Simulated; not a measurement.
System: InP₃, space group R-3m (No. 166).

Input file:
```
crystal:
  lattice:
    - [3.6897543634, 2.1302806749, 3.2433577917]
    - [-3.6897543634, 2.1302806749, 3.2433577917]
    - [0.0, -4.2605613499, 3.2433577917]
  atoms:
    - { symbol: In, position: [0.2737685012, 0.2737685012, 0.2737685012] }
    - { symbol: In, position: [0.7262314988, 0.7262314988, 0.7262314988] }
    - { symbol: P, position: [0.7939057305, 0.241633517, 0.7939057305] }
    - { symbol: P, position: [0.7939057305, 0.7939057305, 0.241633517] }
    - { symbol: P, position: [0.241633517, 0.7939057305, 0.7939057305] }
    - { symbol: P, position: [0.2060942695, 0.758366483, 0.2060942695] }
    - { symbol: P, position: [0.758366483, 0.2060942695, 0.2060942695] }
    - { symbol: P, position: [0.2060942695, 0.2060942695, 0.758366483] }
basis:
  ecutwfc: 420
kpoints:
  mp_grid: { grid: [6, 6, 6] }
hamiltonian:
  xc: lda
scf:
  occupations: { method: fermi_dirac, width: 0.15 }
output:
  eigenvalues: true
phonons:
  method: dfpt
  eigenvectors: true
  qmesh: [2, 2, 2]
  temperatures: { t_max: 1000, t_step: 100 }
  qpath:
    path:
      - [[0.0, 0.0, 0.0], [0.5, 0.5, 0.5], [0.54573082, 0.45426918, 0.5]]
      - [[0.5, -0.45426918, 0.45426918], [0.5, 0.0, 0.0], [0.0, 0.0, 0.0], [0.47713459, -0.47713459, 0.0]]
      - [[0.52286541, 0.0, 0.47713459], [0.5, 0.0, 0.5], [0.0, 0.0, 0.0]]
    npoints: 8
```

Run as:
```bash
dft run input.yaml --threads 4 --pin off --max-ram 12288MiB --backend cpu --events-out ev --progress --plain --runs-dir out
```

Computed with an electronic-structure code: harmonic phonon frequencies at the irreducible points of a q mesh with atoms at rest in the given cell, q in fractions of the reciprocal cell vectors, no long-range term at q = 0, imaginary frequencies are negative, the first points where there are many; plane waves with PAW datasets. Level: LDA, no spin polarisation.

wave cutoff 420 eV; k mesh 6×6×6; occupations Fermi–Dirac; smearing width 0.15 eV; pressure 0 GPa; phonon method linear response; q mesh 2×2×2.

Describe the result: the phonon frequencies at several wave vectors (in fractions of the reciprocal vectors of the given cell).

No frequency is imaginary, so the structure is stable to these displacements at the wave vectors computed. The highest mode among the wave vectors computed lies at 427.6 cm⁻¹, at (−0.5 −0.5 −0.5).

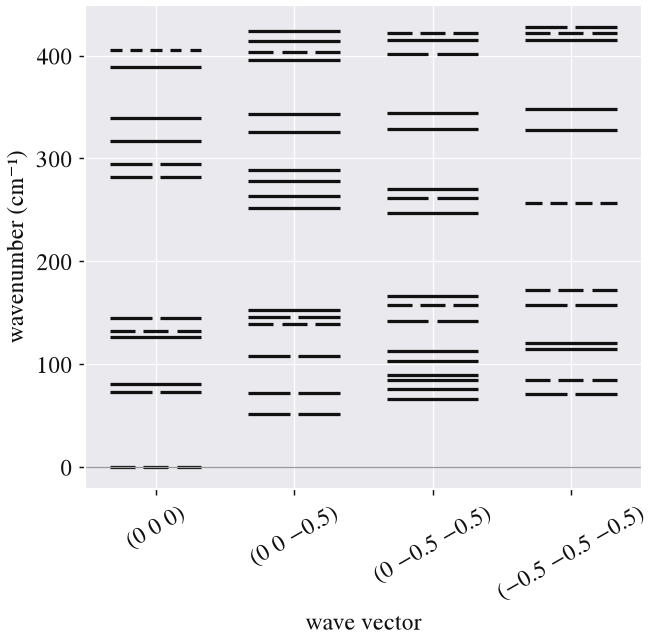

Imaginary frequencies are drawn as negative.

Note: metal sensitive to the k mesh; phonon interpolation lacks quadrupole term.

Cost: the LDA phonon run behind this needed 5.2 min of wall time on 4 threads of virtual AMD Turin (Zen 5), with a peak memory of 1.8 GiB. The host was shared with other jobs. The program was a development build.
